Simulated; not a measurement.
## Nudged elastic band of Mo₈S₁₅ (part 3 of 3)

The same run, continued: Mo₈S₁₅ (defect cell, 23 atoms in the cell); DFT with PBEsol, PAW plane waves, no spin polarisation; cutoff 420 eV, 3×3×3 k-mesh, cold smearing of 0.15 eV. The structure derives from an entry of the Crystallography Open Database.

Geometry of the input (Å; fractional positions):
```
3.1493  1.8183  12.2584
-3.1493  1.8183  12.2584
0.0000  -3.6365  12.2584
Mo 0.0018  -0.0007  -0.0029
S  0.1275  0.1243  0.1236
S  0.2057  0.2056  0.2128
Mo 0.0046  -0.0016  0.4968
S  0.1241  0.1213  0.6284
Mo -0.0029  0.5007  0.0037
S  0.1220  0.6250  0.1301
S  0.2141  0.7051  0.2084
Mo -0.0018  0.5046  0.4978
S  0.1252  0.6210  0.6276
S  0.2114  0.7132  0.7007
Mo 0.4957  -0.0008  0.0051
S  0.6278  0.1260  0.1195
S  0.7096  0.2078  0.2070
Mo 0.5026  0.0022  0.4974
S  0.6254  0.1220  0.6276
S  0.6992  0.2113  0.7141
Mo 0.5017  0.5023  -0.0023
S  0.6219  0.6272  0.1269
S  0.7040  0.7063  0.2149
Mo 0.4935  0.5012  0.5041
S  0.6273  0.6203  0.6295
S  0.7111  0.7116  0.7042
```

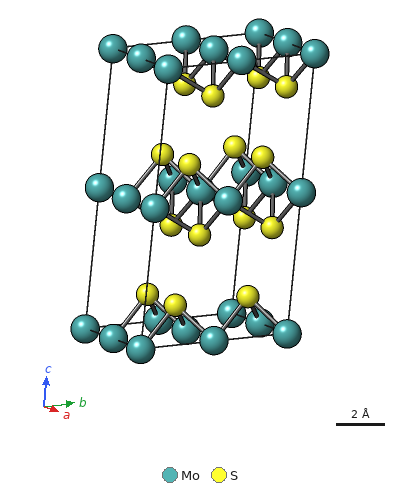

**Figure 1.** The starting structure (ball-and-stick view of the reduced cell, seen slightly off an axis).

**Output, continued**
```
  k-point 2: bands = ["-50.8451", "-50.8228", "-50.7437", "-50.7330", "-50.7324", "-50.6878", "-50.6795", "-50.6655", "-25.1759", "-25.1468", "-25.1192", "-25.1080", "-25.0069", "-24.9858", "-24.9604", "-24.9509", "-24.9342", "-24.9176", "-24.9092", "-24.8988", "-24.8966", "-24.8855", "-24.8851", "-24.8588", "-24.8447", "-24.8348", "-24.8327", "-24.8200", "-24.7449", "-24.7203", "-24.6516", "-24.6498", "-4.0785", "-3.7345", "-3.1820", "-3.0439", "-2.8702", "-2.6464", "-2.5975", "-2.5373", "-2.4071", "-2.3438", "-2.2499", "-2.2311", "-2.2094", "-2.1461", "-0.9168", "3.9604", "4.1618", "4.2708", "4.4614", "4.4865", "4.6131", "4.6473", "4.8276", "4.8874", "4.9898", "5.1786", "5.2846", "5.4803", "5.5440", "5.7245", "5.8647", "6.0112", "6.0786", "6.1850", "6.3035", "6.4317", "6.5032", "6.6749", "6.7046", "6.8025", "7.0161", "7.1368", "7.1621", "7.2601", "7.3740", "7.4317", "7.5176", "7.7293", "7.7637", "7.7765", "7.8048", "7.9250", "7.9840", "8.1171", "8.2091", "8.3955", "8.5093", "8.7886", "8.8766", "8.9860", "9.1668", "9.3369", "9.3794", "9.4205", "9.5030", "9.6936", "9.9076", "9.9470", "10.0932", "10.9235", "11.0484", "11.4815", "11.6155", "11.9263", "12.1091", "12.2466", "12.2885", "12.3099", "12.4869", "12.5074", "12.5905", "12.6058", "12.6929", "12.8472", "12.8952", "12.9322", "12.9971", "13.1595", "13.2258", "13.2532", "13.3900", "13.5017"]
  k-point 13: bands = ["-50.8451", "-50.8228", "-50.7437", "-50.7330", "-50.7324", "-50.6878", "-50.6795", "-50.6655", "-25.1759", "-25.1468", "-25.1192", "-25.1080", "-25.0069", "-24.9858", "-24.9604", "-24.9509", "-24.9343", "-24.9176", "-24.9092", "-24.8988", "-24.8966", "-24.8855", "-24.8851", "-24.8588", "-24.8447", "-24.8348", "-24.8327", "-24.8200", "-24.7449", "-24.7203", "-24.6516", "-24.6498", "-4.0514", "-3.7944", "-3.1658", "-2.9872", "-2.8653", "-2.6503", "-2.6114", "-2.5676", "-2.3996", "-2.3291", "-2.2801", "-2.2435", "-2.2017", "-2.1325", "-0.9166", "4.0516", "4.1653", "4.2612", "4.4607", "4.5069", "4.6246", "4.6539", "4.7802", "4.8604", "4.9167", "5.0560", "5.2693", "5.5059", "5.6243", "5.7095", "5.8111", "5.9924", "6.1416", "6.2644", "6.3643", "6.4261", "6.4938", "6.6368", "6.6883", "6.8307", "7.0077", "7.1417", "7.1628", "7.2859", "7.3735", "7.4555", "7.5163", "7.6939", "7.7558", "7.7732", "7.8072", "7.9165", "8.0209", "8.1593", "8.2036", "8.4081", "8.5472", "8.7412", "8.8260", "8.9557", "9.0448", "9.2424", "9.3926", "9.4697", "9.6221", "9.7320", "9.8650", "9.9722", "10.1165", "10.9304", "11.0402", "11.4861", "11.6333", "11.8550", "12.0917", "12.2362", "12.2896", "12.3251", "12.4613", "12.5127", "12.5608", "12.6481", "12.7459", "12.8521", "12.8846", "13.0003", "13.0327", "13.1485", "13.2148", "13.2766", "13.3349", "13.4702"]
this run last wrote the band of iteration 6 to [file]
--- NEB band (5 images, 6 band iterations, 233 SCF iterations, 67 more in tests of the images' electronic states and relaxations of end points) ---
  forward barrier  = 3.886103 eV
  backward barrier = 3.902883 eV
  lagrangian_above_aufbau_ev (what the smearing adds, to first order; not taken off the barriers): saddle image -0.002617 eV, end points +0.002480 and +0.002507 eV
  climbing image's point = of an order that was not read
  energies are F+E_penalty+E_count in eV, relative to image 0
  image     s (Å)  Δ vs image 0  max|band force component| (eV/Å)
      0    0.0000      0.000000                                 —
      1    1.4834      0.265295                          5.650e-2
  *   2    2.9667      3.886103                          6.040e-2
      3    4.4026      0.253931                          4.767e-2
      4    5.8382     -0.016779                                 —
  climbing-image geometry (image 2):
  cell:  # Å, volume = 421.1672 Å³
    - [3.14930918, 1.81825118, 12.25838811]
    - [-3.14930918, 1.81825118, 12.25838811]
    - [0.0, -3.63651233, 12.25838663]
  atoms:
    - { symbol: Mo, position: [-0.01998417167272294, -0.01970425810143207, 0.06504320707109738] }
    - { symbol: S, position: [0.1719263227978562, 0.17217706816721653, -0.09292367563219486] }
    - { symbol: S, position: [0.23140325261885203, 0.231634836559401, 0.14004004565299974] }
    - { symbol: Mo, position: [0.024799278114590373, 0.025027304544996853, 0.4336164052024396] }
    - { symbol: S, position: [0.09986011554781826, 0.10013807217911647, 0.6967899807639515] }
    - { symbol: Mo, position: [0.022293641947335907, 0.5160677399560052, -0.062052985612083944] }
    - { symbol: S, position: [0.0935970951294226, 0.6088805156952427, 0.19167495992669978] }
    - { symbol: S, position: [0.1921837587651179, 0.6743444983682235, 0.2772231973327763] }
    - { symbol: Mo, position: [-0.019292097589824864, 0.47163850684472647, 0.567580864302504] }
    - { symbol: S, position: [0.14924040735246952, 0.654376275157893, 0.555177535672676] }
    - { symbol: S, position: [0.22164034292810703, 0.7307455887944352, 0.6555046326062526] }
    - { symbol: Mo, position: [0.5158371579998192, 0.022526113571052803, -0.062054270516812865] }
    - { symbol: S, position: [0.6086002551375513, 0.09387598532527258, 0.19167672101893315] }
    - { symbol: S, position: [0.6740648937326833, 0.1924637062043998, 0.2772233719235545] }
    - { symbol: Mo, position: [0.4713595879705306, -0.019013219671820736, 0.5675819102849992] }
    - { symbol: S, position: [0.6541491587956009, 0.14946854803991483, 0.5551766009708627] }
    - { symbol: S, position: [0.7305172954024827, 0.2218708272138057, 0.6555027232496541] }
    - { symbol: Mo, position: [0.4766950432088167, 0.4769739199925713, 0.06332689391285884] }
    - { symbol: S, position: [0.6427839619575795, 0.6430196172075331, 0.06907791866351487] }
    - { symbol: S, position: [0.7348659528212936, 0.7350974136209462, 0.13504158783741] }
    - { symbol: Mo, position: [0.5231611540356076, 0.5233915664432172, 0.4368338212484074] }
    - { symbol: S, position: [0.6059237665503809, 0.6062035047452858, 0.6800759069210492] }
    - { symbol: S, position: [0.6856284414486318, 0.6859049041419973, 0.7715388671984512] }
```

**The last band as extended XYZ (Å, eV, eV/Å)**
```
23
Lattice="3.1493 1.8183 12.2584 -3.1493 1.8183 12.2584 0.0000 -3.6365 12.2584" Properties=species:S:1:pos:R:3:forces:R:3 image=0 energy=-52473.33500
Mo   -0.0010    0.0191    0.0043   -0.0006   0.0000   0.0054
S    -0.0002    0.0007    4.5763    0.0005  -0.0001  -0.0010
S    -0.0002   -0.0054    7.6868    0.0010   0.0000   0.0009
Mo   -0.0001   -1.8214    6.1267    0.0002   0.0005   0.0006
S    -0.0009   -1.8222   10.7309    0.0002   0.0006   0.0024
Mo   -1.5748    0.9060    6.1323    0.0003   0.0007   0.0010
S    -1.6055    0.8879   10.7170    0.0022   0.0018  -0.0022
S    -1.5654    0.9112   13.8125   -0.0019   0.0002  -0.0037
Mo   -1.5554   -0.9244   12.2630   -0.0041   0.0004   0.0031
S    -1.5714   -0.9142   16.8348   -0.0002   0.0002  -0.0020
S    -1.5768   -0.9113   19.9452    0.0006   0.0012   0.0005
Mo    1.5745    0.9060    6.1323   -0.0002  -0.0002   0.0014
S     1.6034    0.8881   10.7168   -0.0012   0.0010  -0.0007
S     1.5635    0.9113   13.8125    0.0014   0.0003  -0.0041
Mo    1.5535   -0.9243   12.2629    0.0032  -0.0004   0.0027
S     1.5712   -0.9141   16.8348   -0.0003  -0.0004  -0.0019
S     1.5764   -0.9111   19.9452   -0.0004   0.0000   0.0004
Mo   -0.0011    1.8149   12.2620    0.0010  -0.0049   0.0015
S    -0.0001    1.8151   16.8364   -0.0008   0.0000  -0.0002
S    -0.0001    1.8153   19.9453   -0.0010  -0.0012   0.0003
Mo   -0.0001   -0.0031   18.3907   -0.0003  -0.0011   0.0021
S    -0.0009    0.0310   22.9754   -0.0002  -0.0002  -0.0013
S    -0.0011   -0.0151   26.0711    0.0006   0.0015  -0.0051
23
Lattice="3.1493 1.8183 12.2584 -3.1493 1.8183 12.2584 0.0000 -3.6365 12.2584" Properties=species:S:1:pos:R:3:forces:R:3 image=1 energy=-52473.06970
Mo   -0.0008   -0.2475    0.1368    0.0000   0.0432  -0.1203
S    -0.0006    0.3280    4.3262    0.0000  -0.3840   0.7461
S    -0.0006    0.2793    7.4977    0.0000  -0.0374   0.0342
Mo   -0.0006   -1.5264    5.9370    0.0000   0.0427  -0.0702
S    -0.0008   -2.0928   10.8677    0.0000   0.0542  -0.0989
Mo   -1.5763    1.1768    5.9488    0.0158  -0.0215   0.0319
S    -1.6068    0.6217   10.8477    0.0133   0.0342  -0.0985
S    -1.5578    0.6574   13.9269   -0.0298   0.0707  -0.0545
Mo   -1.5539   -1.1863   12.3936   -0.0007   0.0365  -0.0703
S    -1.5729   -0.6428   16.6779   -0.0106  -0.0316  -0.0054
S    -1.5950   -0.6418   19.7683    0.0204   0.0172   0.0274
Mo    1.5751    1.1768    5.9488   -0.0158  -0.0215   0.0319
S     1.6053    0.6217   10.8477   -0.0133   0.0342  -0.0985
S     1.5563    0.6574   13.9270    0.0298   0.0707  -0.0545
Mo    1.5523   -1.1863   12.3936    0.0007   0.0365  -0.0703
S     1.5717   -0.6428   16.6779    0.0105  -0.0317  -0.0054
S     1.5939   -0.6418   19.7683   -0.0204   0.0172   0.0274
Mo   -0.0008    1.5611   12.3823    0.0000   0.0456  -0.0526
S    -0.0006    2.0578   16.6763    0.0000   0.0147   0.0212
S    -0.0006    2.0904   19.7709    0.0000  -0.0383   0.0508
Mo   -0.0006    0.2605   18.2336    0.0000  -0.0286  -0.0311
S    -0.0008   -0.2268   23.1036    0.0000   0.0354  -0.0836
S    -0.0008   -0.2646   26.1896    0.0000   0.0416  -0.0563
23
Lattice="3.1493 1.8183 12.2584 -3.1493 1.8183 12.2584 0.0000 -3.6365 12.2584" Properties=species:S:1:pos:R:3:forces:R:3 image=2 energy=-52469.44890
Mo   -0.0009   -0.3087    0.3108    0.0000   0.0075   0.0262
S    -0.0008    0.9636    3.0791    0.0000   0.0109  -0.0758
S    -0.0007    0.3327    7.3928    0.0000   0.0029   0.0565
Mo   -0.0007   -1.4863    5.9262    0.0000  -0.0023  -0.0539
S    -0.0009   -2.1702   10.9932    0.0000   0.0059   0.0406
Mo   -1.5550    1.2045    5.8388   -0.0216   0.0108   0.0198
S    -1.6228    0.5803   10.9609   -0.0168  -0.0092   0.0113
S    -1.5185    0.5674   14.0205   -0.0056  -0.0041  -0.0219
Mo   -1.5461   -1.2415   12.5027    0.0211  -0.0153  -0.0001
S    -1.5908   -0.5577   16.6566    0.0015  -0.0098  -0.0377
S    -1.6033   -0.6521   19.7101    0.0185   0.0215   0.0181
Mo    1.5536    1.2045    5.8388    0.0216   0.0108   0.0198
S     1.6210    0.5802   10.9609    0.0168  -0.0092   0.0113
S     1.5167    0.5674   14.0206    0.0056  -0.0040  -0.0219
Mo    1.5443   -1.2415   12.5027   -0.0211  -0.0153  -0.0001
S     1.5894   -0.5577   16.6566   -0.0016  -0.0099  -0.0377
S     1.6019   -0.6521   19.7101   -0.0185   0.0215   0.0180
Mo   -0.0009    1.5037   12.4667    0.0000   0.0068   0.0174
S    -0.0007    2.0867   16.6087    0.0000   0.0219  -0.0336
S    -0.0007    2.1817   19.6748    0.0000  -0.0255   0.0209
Mo   -0.0007    0.3143   18.1839    0.0000  -0.0189   0.0169
S    -0.0009   -0.2692   23.1954    0.0000   0.0173   0.0158
S    -0.0009   -0.3119   26.2706    0.0000  -0.0143  -0.0097
23
Lattice="3.1493 1.8183 12.2584 -3.1493 1.8183 12.2584 0.0000 -3.6365 12.2584" Properties=species:S:1:pos:R:3:forces:R:3 image=3 energy=-52473.08107
Mo   -0.0010   -0.2771    0.1964    0.0000   0.0135  -0.0556
S    -0.0010    1.4984    1.8267    0.0000   0.3489  -0.7787
S    -0.0009    0.2629    7.5148    0.0000  -0.0661   0.1140
Mo   -0.0008   -1.5395    5.9959    0.0000  -0.0317   0.0394
S    -0.0010   -2.1030   10.9097    0.0000   0.0479  -0.0501
Mo   -1.5605    1.1468    5.9852    0.0038  -0.0481   0.1096
S    -1.5791    0.6254   10.8940    0.0272   0.0183  -0.0490
S    -1.5558    0.6503   13.9843   -0.0469   0.0235   0.0136
Mo   -1.5602   -1.1865   12.4642    0.0081   0.0020   0.0296
S    -1.5731   -0.6573   16.7186    0.0236  -0.0779   0.0261
S    -1.6076   -0.6777   19.7956   -0.0097  -0.0239   0.1025
Mo    1.5588    1.1468    5.9852   -0.0039  -0.0481   0.1095
S     1.5771    0.6254   10.8940   -0.0272   0.0184  -0.0490
S     1.5537    0.6503   13.9843    0.0469   0.0235   0.0136
Mo    1.5582   -1.1865   12.4642   -0.0081   0.0020   0.0296
S     1.5714   -0.6573   16.7186   -0.0236  -0.0779   0.0261
S     1.6059   -0.6777   19.7956    0.0097  -0.0240   0.1024
Mo   -0.0010    1.5567   12.4280    0.0000   0.0190   0.0442
S    -0.0009    2.0416   16.7059    0.0001  -0.0417   0.0652
S    -0.0008    2.1098   19.7902    0.0000  -0.0628   0.1212
Mo   -0.0009    0.2456   18.2582    0.0000  -0.0479   0.0528
S    -0.0010   -0.2501   23.1569    0.0000   0.0001  -0.0317
S    -0.0010   -0.2598   26.2479    0.0000   0.0329   0.0148
23
Lattice="3.1493 1.8183 12.2584 -3.1493 1.8183 12.2584 0.0000 -3.6365 12.2584" Properties=species:S:1:pos:R:3:forces:R:3 image=4 energy=-52473.35178
Mo   -0.0013   -0.0044    0.0212   -0.0005   0.0003   0.0002
S    -0.0013    1.8113    1.5803    0.0000  -0.0001  -0.0003
S    -0.0008   -0.0043    7.6412   -0.0004   0.0000  -0.0033
Mo   -0.0010   -1.8001    6.1093    0.0038   0.0012   0.0057
S    -0.0013   -1.8206   10.7277    0.0003  -0.0002  -0.0005
Mo   -1.5559    0.8936    6.1095    0.0001  -0.0007   0.0045
S    -1.5741    0.9036   10.7276   -0.0004   0.0005  -0.0004
S    -1.5781    0.9060   13.8387    0.0002  -0.0005   0.0003
Mo   -1.5753   -0.9131   12.2852    0.0004   0.0000  -0.0014
S    -1.5664   -0.9083   16.8198    0.0000   0.0014  -0.0035
S    -1.6060   -0.9309   19.9149   -0.0018  -0.0015  -0.0022
Mo    1.5542    0.8935    6.1090   -0.0001  -0.0002   0.0070
S     1.5716    0.9037   10.7276    0.0006   0.0003  -0.0001
S     1.5755    0.9060   13.8387    0.0003  -0.0002  -0.0002
Mo    1.5727   -0.9131   12.2851   -0.0003  -0.0002  -0.0009
S     1.5648   -0.9081   16.8194    0.0000  -0.0009  -0.0034
S     1.6045   -0.9313   19.9147    0.0009  -0.0003  -0.0017
Mo   -0.0013    1.8131   12.2851    0.0000  -0.0003  -0.0015
S    -0.0005    1.8036   16.8195   -0.0011  -0.0004  -0.0027
S    -0.0011    1.8493   19.9148    0.0012   0.0022  -0.0014
Mo   -0.0006   -0.0042   18.3698   -0.0029  -0.0010   0.0049
S    -0.0013   -0.0044   22.9894    0.0000   0.0004   0.0014
S    -0.0013   -0.0044   26.0990    0.0000   0.0000  -0.0004
```

**Key numbers**

| quantity | value |
| --- | --- |
| outcome | converged |
| highest image above the start | 3.886 eV |
| highest image above the end | 3.903 eV |
| electrons treated | 202 |
| wall time | 18 min (CPU time 59 min) |
| peak memory | 3.1 GiB |

**Remarks**

Whether the highest image is a saddle point, and of what order, was not checked.
